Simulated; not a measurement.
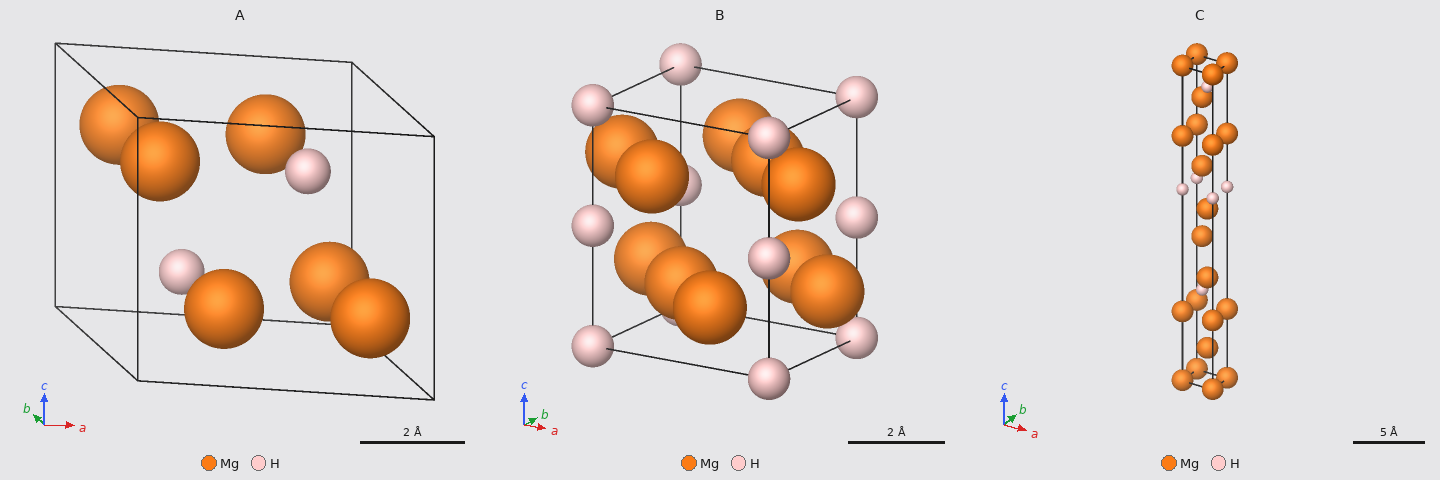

Three structures of Mg$_{3}$H, each relaxed to rest (conventional cells in solid outline, small ones repeated, each panel with its own scale). Method: DFT PBE, scalar-relativistic, plane waves, PAW, without spin polarisation.

> Give the type and space group of each panel.

A: 8 atoms a cell on a primitive hexagonal lattice, P6_3/mmc; B: 8 atoms a cell on a primitive hexagonal lattice, P6_3/mcm; C: 12 atoms a cell on a rhombohedral (trigonal R) lattice, R3m.

> Which of these is lowest in energy, and how far above it do the others lie?

B, then C (+22 meV/atom) and A (+406 meV/atom), energies at zero smearing.

> Collect the results in a table.

| panel | structure | E − E(lowest) (meV/atom) | volume (Å³/atom) | gap (eV) |
| --- | --- | --- | --- | --- |
| B | P6_3/mcm | 0 | 17.3 | metal |
| C | R3m | 22 | 17.4 | metal |
| A | P6_3/mmc | 406 | 19.9 | metal |

Some of these may be structure types tried for this composition rather than known phases, and the most stable form need not be among them. Gaps are taken on the k-mesh, the band path or extra points of each run.

Cost: 3 timed runs behind this (PBE cell relaxation; inputs of 4 to 8 atoms) took 14 s to 1.9 min of wall time each, on 1 to 2 threads of various AMD EPYC, Arm Neoverse and Intel Xeon processors. The hosts were shared, so the times are rough. The program was a development build.
